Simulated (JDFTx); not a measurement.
Geometry relaxation of SnS (part 1 of 3)

The run: geometry relaxation of SnS (Cmcm, 4 atoms in the cell). Method and program: Kohn-Sham DFT of a periodic cell, PBEsol, PseudoDojo-SR-PBEsol-0.4.1-standard, no spin polarisation (JDFTx 1.7.0 (patched build)).

The structure derives from an entry of the Crystallography Open Database.

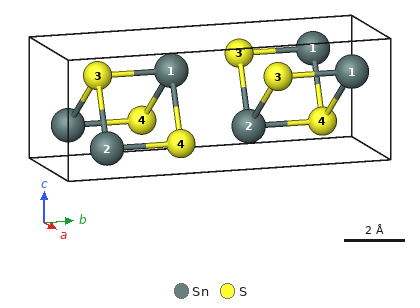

Figure 1. The structure as given in the input (ball-and-stick view of the cell 2 times as large as that of the calculation, set on its symmetry axes, seen slightly off an axis; atoms are numbered from 1 in the order of the input). Near neighbours in the crystal (not all of them lie inside the picture): Sn has 5 S at 2.63 to 2.96 Å; S has 5 Sn at 2.63 to 2.96 Å.

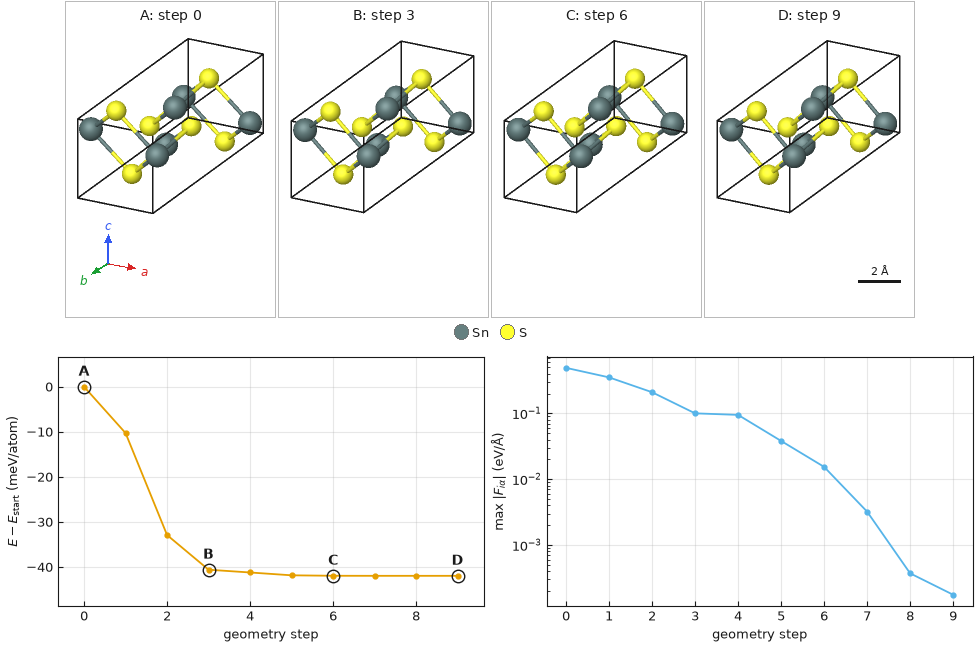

Figure 2. Frames of the relaxation (ball-and-stick view of the cell 2 times as large as that of the calculation, set on its symmetry axes, seen at an oblique angle) above the curves, on which the letters mark them (steps are counted from 0).

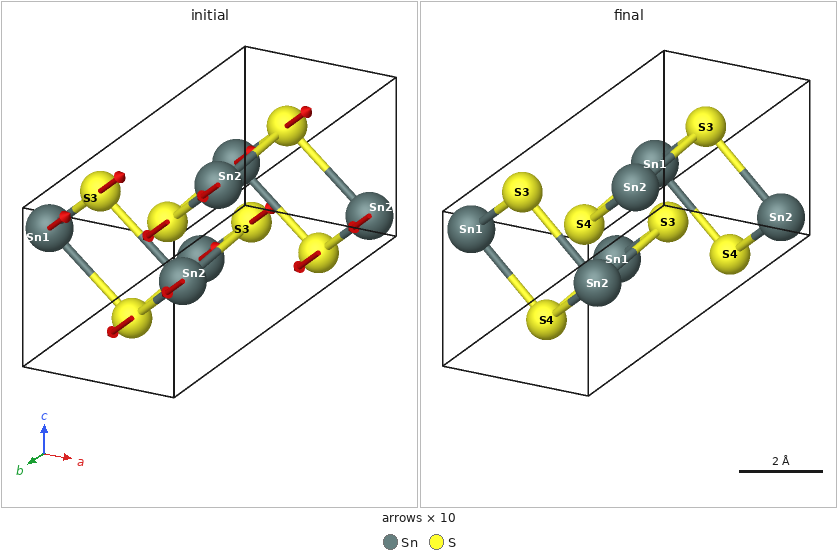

Figure 3. Before (left) and after (right) the relaxation, at one scale (ball-and-stick view of the cell 2 times as large as that of the calculation, set on its symmetry axes, seen at an oblique angle). The red arrows give the displacements (without the part carried along by the change of the cell), magnified 10 times. Over 9 geometry steps the energy falls by 42.0 meV per atom. Largest force component: 0.49 eV/Å at the start, 0.00018 eV/Å at the end. The largest moves relative to the cell, 0.13 Å, are those of S3 and S4. By element the largest moves are S 0.13 Å, Sn 0.11 Å. Cell: a 4.148 → 3.999 Å (−3.6 %), b 11.480 → 11.438 Å (−0.4 %), c 4.177 → 4.068 Å (−2.6 %). Volume −6.4 %. Among the contacts that change: Sn1–S4 2.965 → 2.855 Å, Sn1–S3 2.629 → 2.639 Å. Among the angles that change: Sn2–S3–Sn2 166.2° → 175.1°, S3–Sn2–S3 166.2° → 175.1°, S3–Sn2–S4 83.1° → 87.6°. The space group stays Cmcm (No. 63). (Atoms are counted from 1 in the order of the input.)

These pictures come from the run below.

### The input
```
lattice \
    3.9192919825     3.9192919825     0.0000000000 \
  -10.8470279554    10.8470279554     0.0000000000 \
    0.0000000000     0.0000000000     7.8933860226
coords-type Lattice
ion Sn     0.1200000000     0.8800000000     0.7500000000 1
ion Sn     0.8800000000     0.1200000000     0.2500000000 1
ion S      0.3490000000     0.6510000000     0.7500000000 1
ion S      0.6510000000     0.3490000000     0.2500000000 1

ion-species pseudo/Sn.upf
ion-species pseudo/S.upf
elec-cutoff 36 288
elec-ex-corr gga-PBEsol
kpoint-folding 3 3 3
elec-smearing Fermi 0.0018374661
elec-n-bands 27
electronic-SCF nIterations 100 energyDiffThreshold 1e-09
electronic-minimize nIterations 30 energyDiffThreshold 1e-7
forces-output-coords Cartesian
lattice-minimize nIterations 40 energyDiffThreshold 1e-6

dump-name run.$VAR
dump End Ecomponents EigStats BandEigs Kpoints Forces Stress ElecDensity Dtot KEdensity
```

Launched with:
```bash
jdftx -c 1 -i SnS.in -o SnS.out
```

### Output
```
*************** JDFTx 1.7.0 (patched build) ***************

Input parsed successfully to the following command list (including defaults):
[... the input with its defaults ...]

---------- Setting up symmetries ----------

Non-trivial transmission matrix:
[   0   0   1  ]
[   0   1   1  ]
[  -1   0   0  ]
with reduced lattice vectors:
[      0.000000      3.919292      7.838584  ]
[      0.000000     10.847028      0.000000  ]
[     -7.893386      0.000000      0.000000  ]

Found 8 point-group symmetries of the bravais lattice
Found 8 space-group symmetries with basis
Applied RMS atom displacement 0 bohrs to make symmetries exact.

---------- Initializing the Grid ----------
R =
[      3.91929      3.91929            0  ]
[      -10.847       10.847            0  ]
[            0            0      7.89339  ]
unit cell volume = 671.138
G =
[   0.801571  -0.289627          0  ]
[   0.801571   0.289627         -0  ]
[         -0          0   0.796006  ]
Minimum fftbox size, Smin = [  92  92  64  ]
Chosen fftbox size, S = [  96  96  64  ]

---------- Initializing tighter grid for wavefunction operations ----------
R =
[      3.91929      3.91929            0  ]
[      -10.847       10.847            0  ]
[            0            0      7.89339  ]
unit cell volume = 671.138
G =
[   0.801571  -0.289627          0  ]
[   0.801571   0.289627         -0  ]
[         -0          0   0.796006  ]
Minimum fftbox size, Smin = [  64  64  44  ]
Chosen fftbox size, S = [  64  64  48  ]

---------- Exchange Correlation functional ----------
Initalized PBEsol GGA exchange.
Initalized PBEsol GGA correlation.

---------- Setting up pseudopotentials ----------
Width of ionic core gaussian charges (only for fluid interactions / plotting) set to 0

Reading pseudopotential file 'pseudo/Sn.upf':
  'Sn' pseudopotential, 'PBESOL' functional
  Generated using ONCVPSP code by D. R. Hamann
  14 valence electrons, 3 orbitals, 6 projectors, 1001 radial grid points, with lMax = 2
    4D    l: 2   occupation: 10.0   eigenvalue: -0.947846
    5S    l: 0   occupation:  2.0   eigenvalue: -0.389375
    5P    l: 1   occupation:  2.0   eigenvalue: -0.136297
  Core radius for overlap checks: 2.33 bohrs.

Reading pseudopotential file 'pseudo/S.upf':
  'S' pseudopotential, 'PBESOL' functional
  Generated using ONCVPSP code by D. R. Hamann
  6 valence electrons, 2 orbitals, 6 projectors, 1001 radial grid points, with lMax = 2
    3S    l: 0   occupation:  2.0   eigenvalue: -0.631879
    3P    l: 1   occupation:  4.0   eigenvalue: -0.256451
  Core radius for overlap checks: 1.58 bohrs.

Initialized 2 species with 4 total atoms.

Folded 1 k-points by 3x3x3 to 27 k-points.

---------- Setting up k-points, bands, fillings ----------
Reduced to 8 k-points under symmetry.
Computing the number of bands and number of electrons
Calculating initial fillings.
nElectrons:  40.000000   nBands: 27   nStates: 8

----- Setting up reduced wavefunction bases (one per k-point) -----
average nbasis = 6923.519 , ideal nbasis = 6924.038

---------- Setting up ewald sum ----------
Optimum gaussian width for ewald sums = 2.772281 bohr.
Real space sum over 1331 unit cells with max indices [  5  5  5  ]
Reciprocal space sum over 3757 terms with max indices [  8  8  6  ]

---------- Allocating electronic variables ----------
Initializing wave functions:  linear combination of atomic orbitals
Note: number of bands (27) exceeds available atomic orbitals (26)
Sn pseudo-atom occupations:   s ( 2 )  p ( 2 )  d ( 10 )
S pseudo-atom occupations:   s ( 2 )  p ( 4 )
	FillingsUpdate:  mu: +0.350181928  nElectrons: 40.000000
LCAOMinimize: Iter:   0  F: -155.8473306061165715  |grad|_K:  6.677e-03  alpha:  1.000e+00
	FillingsUpdate:  mu: +0.329588665  nElectrons: 40.000000
LCAOMinimize: Iter:   1  F: -155.9023619198550534  |grad|_K:  2.031e-03  alpha:  3.058e-01  linmin: -3.595e-01  cgtest:  8.578e-01
LCAOMinimize: Encountered beta<0, resetting CG.
[... 8 lines of inner loops ...]
LCAOMinimize: Iter:   5  F: -155.9078486641197685  |grad|_K:  4.742e-06  alpha:  5.580e-01  linmin:  2.664e-04  cgtest: -5.771e-03
	FillingsUpdate:  mu: +0.323902618  nElectrons: 40.000000
LCAOMinimize: Iter:   6  F: -155.9078487145998508  |grad|_K:  1.849e-07  alpha:  7.701e-01  linmin:  9.485e-04  cgtest:  5.500e-03
LCAOMinimize: Converged (|Delta F|<1.000000e-06 for 2 iters).

--------- Lattice Minimization ---------

-------- Electronic minimization -----------
Will mix electronic density at each iteration.
	FillingsUpdate:  mu: +0.323902618  nElectrons: 40.000000
	FillingsUpdate:  mu: +0.308934054  nElectrons: 40.000000
SCF: Cycle:  0   F: -155.983969910712233   dF: -7.612e-02   |Residual|: 9.195e-02   |deigs|: 4.828e-02
	FillingsUpdate:  mu: +0.304200099  nElectrons: 40.000000
SCF: Cycle:  1   F: -156.001753498947835   dF: -1.778e-02   |Residual|: 2.953e-02   |deigs|: 6.857e-03
	FillingsUpdate:  mu: +0.303039869  nElectrons: 40.000000
SCF: Cycle:  2   F: -156.004083368839531   dF: -2.330e-03   |Residual|: 9.835e-03   |deigs|: 1.598e-03
	FillingsUpdate:  mu: +0.303029193  nElectrons: 40.000000
SCF: Cycle:  3   F: -156.004223453742327   dF: -1.401e-04   |Residual|: 3.730e-03   |deigs|: 1.109e-03
	FillingsUpdate:  mu: +0.302914232  nElectrons: 40.000000
SCF: Cycle:  4   F: -156.004238466270237   dF: -1.501e-05   |Residual|: 9.648e-04   |deigs|: 4.008e-04
	FillingsUpdate:  mu: +0.302925761  nElectrons: 40.000000
SCF: Cycle:  5   F: -156.004240650494410   dF: -2.184e-06   |Residual|: 3.120e-04   |deigs|: 1.219e-04
	FillingsUpdate:  mu: +0.302935177  nElectrons: 40.000000
SCF: Cycle:  6   F: -156.004241727469037   dF: -1.077e-06   |Residual|: 1.151e-04   |deigs|: 1.350e-04
	FillingsUpdate:  mu: +0.302936727  nElectrons: 40.000000
SCF: Cycle:  7   F: -156.004242097797572   dF: -3.703e-07   |Residual|: 4.342e-05   |deigs|: 8.410e-05
	FillingsUpdate:  mu: +0.302938243  nElectrons: 40.000000
SCF: Cycle:  8   F: -156.004242330203084   dF: -2.324e-07   |Residual|: 1.564e-05   |deigs|: 1.442e-04
	FillingsUpdate:  mu: +0.302938166  nElectrons: 40.000000
SCF: Cycle:  9   F: -156.004242386369100   dF: -5.617e-08   |Residual|: 9.324e-06   |deigs|: 7.683e-05
	FillingsUpdate:  mu: +0.302937994  nElectrons: 40.000000
SCF: Cycle: 10   F: -156.004242433746526   dF: -4.738e-08   |Residual|: 7.661e-06   |deigs|: 1.235e-04
	FillingsUpdate:  mu: +0.302937953  nElectrons: 40.000000
SCF: Cycle: 11   F: -156.004242443993576   dF: -1.025e-08   |Residual|: 3.634e-06   |deigs|: 5.605e-05
	FillingsUpdate:  mu: +0.302937990  nElectrons: 40.000000
SCF: Cycle: 12   F: -156.004242452786599   dF: -8.793e-09   |Residual|: 3.241e-06   |deigs|: 8.119e-05
	FillingsUpdate:  mu: +0.302938067  nElectrons: 40.000000
SCF: Cycle: 13   F: -156.004242454697845   dF: -1.911e-09   |Residual|: 1.986e-06   |deigs|: 3.374e-05
	FillingsUpdate:  mu: +0.302938043  nElectrons: 40.000000
SCF: Cycle: 14   F: -156.004242456416478   dF: -1.719e-09   |Residual|: 1.327e-06   |deigs|: 3.975e-05
	FillingsUpdate:  mu: +0.302938046  nElectrons: 40.000000
SCF: Cycle: 15   F: -156.004242456793975   dF: -3.775e-10   |Residual|: 1.145e-06   |deigs|: 1.548e-05
	FillingsUpdate:  mu: +0.302938050  nElectrons: 40.000000
SCF: Cycle: 16   F: -156.004242457115225   dF: -3.213e-10   |Residual|: 1.011e-06   |deigs|: 2.017e-05
SCF: Converged (|Delta E|<1.000000e-09 for 2 iters).

Setting wave functions to eigenvectors of Hamiltonian
# Lattice vectors:
R =
[      3.91929      3.91929            0  ]
[      -10.847       10.847            0  ]
[            0            0      7.89339  ]
unit cell volume = 671.138

# Strain tensor in Cartesian coordinates:
[            0            0            0  ]
[            0            0            0  ]
[            0            0            0  ]

# Stress tensor in Cartesian coordinates [Eh/a0^3]:
[  0.000173063            0            0  ]
[            0  8.15896e-05            0  ]
[            0            0  0.000158304  ]

# Ionic positions in lattice coordinates:
ion Sn   0.120000000000000   0.880000000000000   0.750000000000000 1
ion Sn   0.880000000000000   0.120000000000000   0.250000000000000 1
ion S   0.349000000000000   0.651000000000000   0.750000000000000 1
ion S   0.651000000000000   0.349000000000000   0.250000000000000 1

# Forces in Cartesian coordinates:
force Sn   0.000000000000000  -0.009551319141614  -0.000000000000000 1
force Sn  -0.000000000000000   0.009551319141614   0.000000000000000 1
force S  -0.000000000000000  -0.002432126147573   0.000000000000000 1
force S   0.000000000000000   0.002432126147573  -0.000000000000000 1

# Energy components:
   Eewald =     -112.4368143493663581
       EH =       40.3045505632722652
     Eloc =     -117.4198798403720758
      Enl =      -41.4344763569577381
      Exc =      -49.8451007040479155
 Exc_core =       23.3546720732603745
       KE =      101.4728066871243186
-------------------------------------
     Etot =     -156.0042419270870937
       TS =        0.0000005300281214
-------------------------------------
        F =     -156.0042424571152253

LatticeMinimize: Iter:   0  F: -156.004242457115225  |grad|_K:  2.359e-02

#--- Lowdin population analysis ---
# oxidation-state Sn +0.436 +0.436
# oxidation-state S -0.369 -0.369

-------- Electronic minimization -----------
Will mix electronic density at each iteration.
	FillingsUpdate:  mu: +0.302938050  nElectrons: 40.000000
	FillingsUpdate:  mu: +0.305095821  nElectrons: 40.000000
SCF: Cycle:  0   F: -156.004749161086693   dF: -9.763e-06   |Residual|: 2.147e-03   |deigs|: 2.845e-05
	FillingsUpdate:  mu: +0.305154599  nElectrons: 40.000000
SCF: Cycle:  1   F: -156.004777271616206   dF: -2.811e-05   |Residual|: 7.336e-04   |deigs|: 2.061e-04
	FillingsUpdate:  mu: +0.305152332  nElectrons: 40.000000
SCF: Cycle:  2   F: -156.004781220106310   dF: -3.948e-06   |Residual|: 3.520e-04   |deigs|: 7.990e-05
	FillingsUpdate:  mu: +0.305141626  nElectrons: 40.000000
SCF: Cycle:  3   F: -156.004781562618376   dF: -3.425e-07   |Residual|: 1.605e-04   |deigs|: 2.313e-05
	FillingsUpdate:  mu: +0.305139084  nElectrons: 40.000000
SCF: Cycle:  4   F: -156.004781610151525   dF: -4.753e-08   |Residual|: 6.122e-05   |deigs|: 7.205e-06
	FillingsUpdate:  mu: +0.305138993  nElectrons: 40.000000
SCF: Cycle:  5   F: -156.004781619129460   dF: -8.978e-09   |Residual|: 3.174e-05   |deigs|: 2.313e-06
	FillingsUpdate:  mu: +0.305138794  nElectrons: 40.000000
SCF: Cycle:  6   F: -156.004781621889038   dF: -2.760e-09   |Residual|: 1.086e-05   |deigs|: 5.513e-06
	FillingsUpdate:  mu: +0.305138938  nElectrons: 40.000000
SCF: Cycle:  7   F: -156.004781622875612   dF: -9.866e-10   |Residual|: 4.032e-06   |deigs|: 1.982e-06
	FillingsUpdate:  mu: +0.305138998  nElectrons: 40.000000
SCF: Cycle:  8   F: -156.004781623158692   dF: -2.831e-10   |Residual|: 1.946e-06   |deigs|: 8.606e-07
SCF: Converged (|Delta E|<1.000000e-09 for 2 iters).

Setting wave functions to eigenvectors of Hamiltonian
LatticeMinimize: 	Wolfe criterion not satisfied: alpha: 1  (E-E0)/|gdotd0|: -0.968598  gdotd/gdotd0: 0.936077 (taking cubic step)
```
